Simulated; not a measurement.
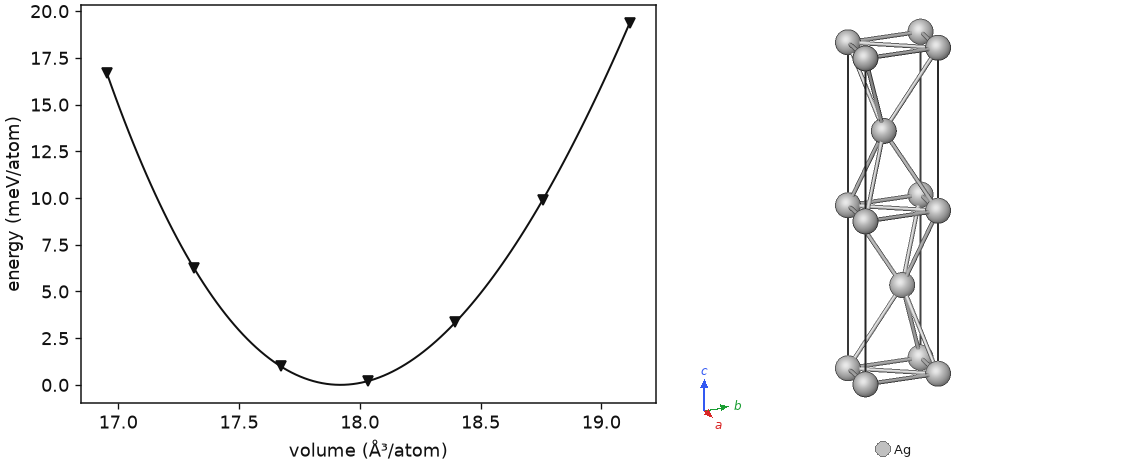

The picture above shows the energy against volume for Ag, space group P6_3/mmc (No. 194). The conventional cell is drawn beside the plot.

Starting cell:
```
Ag
1.0
     2.88620    0.00000    0.00000
    -1.44310    2.49952    0.00000
     0.00000    0.00000   10.00000
Ag
4
Direct
  0.00000 0.00000 0.50000
  0.00000 0.00000 0.00000
  0.66667 0.33333 0.75000
  0.33333 0.66667 0.25000
```

How it was computed, with an electronic-structure code: plane-wave DFT, no spin polarisation; energies at scaled volumes of the given cell, shape and fractions fixed, counted from the fit's minimum, third-order Birch-Murnaghan fit. Level: PBE.

- k mesh: 11×11×3
- occupations: Fermi–Dirac
- smearing width: 0.05 eV
- potentials: built-in PAW
- wave cutoff: 420 eV
- density cutoff: 1680 eV

From this curve and the settings, what does the calculation give for the pressure at the same points?

The pressure falls from 5.89 GPa at volume 16.95 Å³/atom to −4.81 GPa at 19.12 Å³/atom, and changes sign near 17.92 Å³/atom.

| volume (Å³/atom) | pressure (GPa) |
| --- | --- |
| 16.95 | 5.89 |
| 17.31 | 3.43 |
| 17.67 | 1.29 |
| 18.04 | −0.57 |
| 18.40 | −2.18 |
| 18.76 | −3.59 |
| 19.12 | −4.81 |

Keep in mind: the atomic fractions, and in a volume scan the shape, are frozen while scaling, which makes layered, chain and framework solids too stiff.

Time and hardware: the PBE equation of state behind this (4 atoms in its input) needed 13 s (wall time) on 2 threads of AMD EPYC 7B13 (Zen 3). The host was shared, so the time is rough. The program was a development build.
